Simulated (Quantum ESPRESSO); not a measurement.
## Geometry relaxation, with input and output: TaRu (part 2 of 2)

TaRu (2 atoms in the cell); Kohn-Sham DFT of a periodic cell, PBEsol, GBRV 1.5 PBEsol, no spin polarisation (Quantum ESPRESSO 7.5); cutoff 761.92 eV, 8×8×8 k-mesh, fermi-dirac of 0.05 eV. The structure derives from an entry of the Crystallography Open Database.

Geometry of the input (Å; fractional positions):
```
3.1870  0.0000  0.0000
0.0000  3.1870  0.0000
0.0000  0.0000  3.1870
Ta 0.5000  0.5000  0.5000
Ru 0.0000  0.0000  0.0000
```

**The program's output, continued**
```
   -52.0793 -47.6745 -22.0896 -22.0824 -22.0697 -14.0467 -14.0276 -13.9905
    12.8634  15.5616  15.6802  18.4105  18.5934  19.0793  21.6133  22.0208
    23.1292  23.1629  25.0044  28.6389  29.5749  31.0475

          k = 0.0000 0.1250 0.2500 (  1544 PWs)   bands (ev):

   -52.0763 -47.6713 -22.1201 -22.0807 -22.0638 -14.1482 -14.0314 -13.9890
    13.7378  15.9858  16.2959  18.2266  18.4774  19.2846  20.9535  21.8289
    22.1797  22.3142  24.6836  26.9684  31.4701  33.0652

          k = 0.0000 0.1250 0.3750 (  1548 PWs)   bands (ev):

   -52.0734 -47.6682 -22.1529 -22.0766 -22.0580 -14.2545 -14.0284 -13.9874
    14.8994  16.4141  16.9085  18.2373  18.3850  19.1003  20.1063  21.0901
    21.8967  22.3922  24.0297  25.6269  33.3375  35.6251

          k = 0.0000 0.1250-0.5000 (  1546 PWs)   bands (ev):

   -52.0722 -47.6668 -22.1664 -22.0748 -22.0555 -14.2980 -14.0270 -13.9867
    15.7335  16.2629  17.3171  18.2320  18.3607  18.8281  19.7907  20.9052
    22.0094  22.1529  23.6431  25.3687  33.9696  34.6534

          k = 0.0000 0.2500 0.2500 (  1554 PWs)   bands (ev):

   -52.0737 -47.6676 -22.1258 -22.1114 -22.0589 -14.1513 -14.1136 -13.9836
    14.3564  16.0911  17.0211  17.7902  18.3918  18.9602  20.9760  21.4793
    22.1268  22.2753  25.0717  27.5965  30.2625  34.0144

          k = 0.0000 0.2500 0.3750 (  1544 PWs)   bands (ev):

   -52.0710 -47.6639 -22.1563 -22.1172 -22.0539 -14.2316 -14.1168 -13.9783
    15.0160  16.0090  17.6140  17.8052  18.2977  18.6872  20.7466  21.3323
    22.4096  22.9547  24.8218  26.2101  31.2411  34.4408

          k = 0.0000 0.2500-0.5000 (  1556 PWs)   bands (ev):

   -52.0699 -47.6624 -22.1708 -22.1175 -22.0518 -14.2700 -14.1125 -13.9761
    15.3942  15.8035  17.7215  17.8584  18.1305  18.9904  20.9014  21.0624
    22.5879  23.5087  24.4026  25.4569  31.8383  33.7631

          k = 0.0000 0.3750 0.3750 (  1552 PWs)   bands (ev):

   -52.0686 -47.6597 -22.1622 -22.1550 -22.0498 -14.2156 -14.1969 -13.9693
    14.9996  15.5524  17.2300  17.5946  18.9682  19.5964  21.1818  21.9989
    22.1599  24.0520  25.2107  25.9102  30.3485  33.2509

          k = 0.0000 0.3750-0.5000 (  1560 PWs)   bands (ev):

   -52.0676 -47.6579 -22.1754 -22.1598 -22.0481 -14.2422 -14.1964 -13.9655
    15.0019  15.3289  17.2041  17.2289  19.5052  20.5137  20.9671  22.1670
    22.3413  24.7654  25.0410  25.3154  30.2425  32.8375

          k = 0.0000-0.5000-0.5000 (  1516 PWs)   bands (ev):

   -52.0666 -47.6560 -22.1773 -22.1773 -22.0466 -14.2307 -14.2307 -13.9611
    14.8479  15.1454  17.0130  17.0130  20.6619  21.0956  21.4969  21.4969
    22.6118  25.0308  25.2826  25.2826  29.6485  32.6208

          k = 0.1250 0.1250 0.1250 (  1530 PWs)   bands (ev):

   -52.0781 -47.6731 -22.0868 -22.0868 -22.0786 -14.0496 -14.0279 -14.0279
    13.1734  15.8209  15.8209  18.3378  18.3378  19.2239  21.8044  21.8044
    22.0804  24.0220  24.0220  29.9646  29.9646  29.9960

          k = 0.1250 0.1250 0.2500 (  1538 PWs)   bands (ev):

   -52.0752 -47.6698 -22.1195 -22.0801 -22.0781 -14.1433 -14.0302 -14.0287
    14.0061  16.2201  16.4162  18.1065  18.1657  19.0248  21.2284  21.7081
    22.2189  22.5877  24.1303  27.9934  31.2103  32.3654

          k = 0.1250 0.1250 0.3750 (  1547 PWs)   bands (ev):

   -52.0724 -47.6664 -22.1533 -22.0761 -22.0733 -14.2463 -14.0295 -14.0214
    15.0717  16.6903  16.7881  17.9435  18.2216  18.7148  20.5496  21.5774
    21.6686  22.7266  23.9990  26.2862  32.6222  34.5668

          k = 0.1250 0.1250-0.5000 (  1548 PWs)   bands (ev):

   -52.0712 -47.6650 -22.1673 -22.0753 -22.0705 -14.2885 -14.0298 -14.0176
    15.8068  16.3726  17.1988  17.7255  18.5237  18.6362  20.2262  21.2164
    21.3733  23.3113  23.9029  25.5332  33.2831  34.2997

          k = 0.1250 0.2500 0.2500 (  1548 PWs)   bands (ev):

   -52.0726 -47.6660 -22.1225 -22.1116 -22.0748 -14.1435 -14.1149 -14.0242
    14.6616  16.3992  17.0705  17.7054  18.0361  18.3382  21.6401  21.7645
    22.1060  22.6225  24.0961  28.8820  30.1040  32.8873

          k = 0.1250 0.2500 0.3750 (  1543 PWs)   bands (ev):

   -52.0700 -47.6621 -22.1547 -22.1150 -22.0701 -14.2270 -14.1163 -14.0180
    15.3121  16.2937  17.5170  17.5424  18.0776  18.4243  21.2298  21.4793
    22.1458  23.5743  24.2091  27.2666  31.0252  34.0566

          k = 0.1250 0.2500-0.5000 (  1550 PWs)   bands (ev):

   -52.0689 -47.6606 -22.1697 -22.1149 -22.0680 -14.2657 -14.1126 -14.0150
    15.6389  16.0648  17.5047  17.5101  18.2008  18.9216  21.0437  21.3299
    21.8404  24.3469  24.6385  25.9482  31.7171  33.3138

          k = 0.1250 0.3750 0.3750 (  1550 PWs)   bands (ev):

   -52.0676 -47.6579 -22.1583 -22.1528 -22.0655 -14.2136 -14.1994 -14.0107
    15.3291  15.8308  17.1883  17.4486  18.8680  19.1768  21.2419  21.9445
    22.2355  24.4680  24.7090  27.2292  30.1653  32.9457

          k = 0.1250 0.3750-0.5000 (  1558 PWs)   bands (ev):

   -52.0666 -47.6561 -22.1721 -22.1561 -22.0635 -14.2431 -14.1986 -14.0076
    15.3115  15.6259  17.1596  17.1780  19.3274  20.0777  21.0073  21.7875
    22.4080  24.7128  25.7001  26.2458  30.1449  32.2311

          k = 0.1250-0.5000-0.5000 (  1548 PWs)   bands (ev):

   -52.0657 -47.6543 -22.1731 -22.1731 -22.0616 -14.2337 -14.2337 -14.0045
    15.1750  15.4555  16.9960  16.9960  20.6732  20.8066  20.8066  21.1185
    22.8242  25.0561  26.1298  26.1298  29.4163  31.8069

          k = 0.2500 0.2500 0.2500 (  1550 PWs)   bands (ev):

   -52.0701 -47.6619 -22.1144 -22.1144 -22.1106 -14.1279 -14.1180 -14.1180
    15.4078  17.1855  17.1855  17.4393  17.5270  17.5270  21.9698  21.9698
    22.9009  22.9009  23.4108  29.9238  30.9617  30.9617

          k = 0.2500 0.2500 0.3750 (  1543 PWs)   bands (ev):

   -52.0677 -47.6579 -22.1512 -22.1122 -22.1063 -14.2166 -14.1211 -14.1057
    15.9447  16.7294  17.2868  17.3854  17.6555  18.1868  21.6312  21.6754
    22.3091  23.8137  24.7289  28.6467  30.5097  32.8422

          k = 0.2500 0.2500-0.5000 (  1548 PWs)   bands (ev):

   -52.0666 -47.6562 -22.1669 -22.1124 -22.1030 -14.2554 -14.1225 -14.0981
    16.0106  16.4732  17.3218  17.3376  18.0203  18.7575  21.1530  21.4422
    22.1654  24.3844  26.1474  26.8129  31.2872  32.0355

          k = 0.2500 0.3750 0.3750 (  1545 PWs)   bands (ev):

   -52.0653 -47.6536 -22.1488 -22.1477 -22.1031 -14.2092 -14.2054 -14.1095
    16.1122  16.5076  17.1281  17.3730  18.3026  18.5424  21.3605  21.4916
    23.0044  24.1378  25.9129  29.0234  29.8032  31.8391

          k = 0.2500 0.3750-0.5000 (  1536 PWs)   bands (ev):

   -52.0643 -47.6518 -22.1642 -22.1472 -22.1005 -14.2452 -14.2038 -14.1079
    16.0390  16.3776  17.1464  17.1905  18.7372  19.2083  20.9871  21.3237
    23.1291  24.6681  27.3238  27.4278  30.1131  30.6583

          k = 0.2500-0.5000-0.5000 (  1540 PWs)   bands (ev):

   -52.0634 -47.6500 -22.1631 -22.1631 -22.0979 -14.2410 -14.2410 -14.1080
    16.0084  16.3124  17.0002  17.0002  19.6104  19.6104  20.7005  21.1239
    23.4748  25.1178  27.7753  27.7753  28.8798  30.0907

          k = 0.3750 0.3750 0.3750 (  1550 PWs)   bands (ev):

   -52.0630 -47.6493 -22.1437 -22.1393 -22.1393 -14.2114 -14.2114 -14.1999
    16.4773  17.1674  17.1674  17.7292  18.0623  18.0623  21.1916  21.1916
    24.1155  24.1155  26.9568  29.4756  30.7156  30.8107

          k = 0.3750 0.3750-0.5000 (  1546 PWs)   bands (ev):

   -52.0621 -47.6475 -22.1563 -22.1401 -22.1354 -14.2474 -14.2139 -14.2017
    16.6215  16.8826  17.2754  17.7608  18.0996  18.6141  20.8719  21.1066
    24.1323  24.8117  27.9980  28.7706  29.1517  30.6154

          k = 0.3750-0.5000-0.5000 (  1552 PWs)   bands (ev):

   -52.0611 -47.6457 -22.1530 -22.1530 -22.1339 -14.2484 -14.2484 -14.2098
    16.9110  17.1296  17.1296  17.4382  18.5848  18.5848  20.7281  20.9569
    24.5099  25.1807  28.4473  28.5106  29.4258  29.4258

          k =-0.5000-0.5000-0.5000 (  1568 PWs)   bands (ev):

   -52.0602 -47.6439 -22.1488 -22.1488 -22.1488 -14.2514 -14.2514 -14.2514
    17.3067  17.3067  17.3067  18.0835  18.0835  18.0835  20.7396  20.7396
    25.2071  25.2071  27.8688  28.5114  30.2808  30.2808

     the Fermi energy is    21.0151 ev

!    total energy              =    -336.03612098 Ry
     estimated scf accuracy    <          2.9E-10 Ry
     smearing contrib. (-TS)   =      -0.00199602 Ry
     internal energy E=F+TS    =    -336.03412496 Ry

     The total energy is F=E-TS. E is the sum of the following terms:
     one-electron contribution =     -59.48791116 Ry
     hartree contribution      =      46.79694218 Ry
     xc contribution           =     -67.72801583 Ry
     ewald contribution        =    -255.61514015 Ry

     convergence has been achieved in  11 iterations

     negative rho (up, down):  1.738E-01 0.000E+00

     Forces acting on atoms (cartesian axes, Ry/au):

     atom    1 type  1   force =     0.00000000    0.00000000    0.00000000
     atom    2 type  2   force =     0.00000000    0.00000000    0.00000000

     Total force =     0.000000     Total SCF correction =     0.000000

     Computing stress (Cartesian axis) and pressure

     negative rho (up, down):  1.738E-01 0.000E+00
          total   stress  (Ry/bohr**3)                   (kbar)     P=     -109.87
  -0.00074686   0.00000000   0.00000000         -109.87        0.00        0.00
   0.00000000  -0.00074686   0.00000000            0.00     -109.87        0.00
   0.00000000   0.00000000  -0.00074686            0.00        0.00     -109.87

     BFGS Geometry Optimization
     Energy error            =      0.0E+00 Ry
     Gradient error          =      0.0E+00 Ry/Bohr

     bfgs converged in   1 scf cycles and   0 bfgs steps
     (criteria: energy <  1.0E-05 Ry, force <  4.0E-04 Ry/Bohr)

     End of BFGS Geometry Optimization

     Final energy             =    -336.0361209825 Ry
Begin final coordinates

ATOMIC_POSITIONS (alat)
Ta               0.5000000000        0.5000000000        0.5000000000
Ru               0.0000000000        0.0000000000        0.0000000000
End final coordinates

=------------------------------------------------------------------------------=
   JOB DONE.
=------------------------------------------------------------------------------=
```

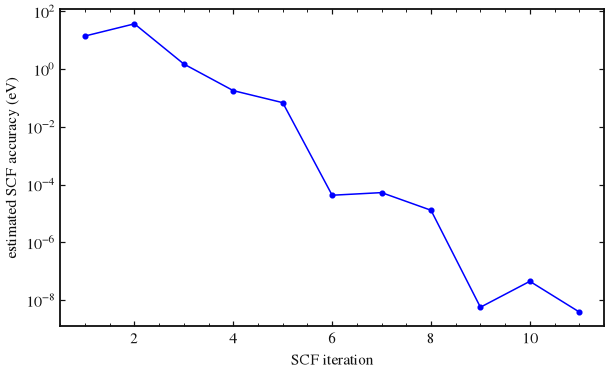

Figure 1. Convergence of the self-consistent field: estimated SCF accuracy against the iteration. The field takes 11 iterations in all.

**Summary**

| quantity | value |
| --- | --- |
| outcome | converged |
| space group (tolerance 0.01 Å) | Pm-3m (221) |
| electrons treated | 29 |
| free energy | −4572.0043 eV |
| Fermi energy | 21.015 eV |
| gap on the k-point mesh | none (metallic) |
| pressure | −10.99 GPa |
| final volume | 32.37 Å³ |
| largest force (length of the vector) | under 0.001 eV/Å |
| hardware | 2 threads of Arm Neoverse V2, 24 GiB of memory available, shared host |
| wall time | 14 s (CPU time 29 s) |
| peak memory | 0.34 GiB |

**Notes**

Notes on the run: negative rho. Spin–orbit coupling is left out, which matters for Ta. The cell is under a tension of 11.0 GPa at this level, so it is not at its volume of zero pressure.
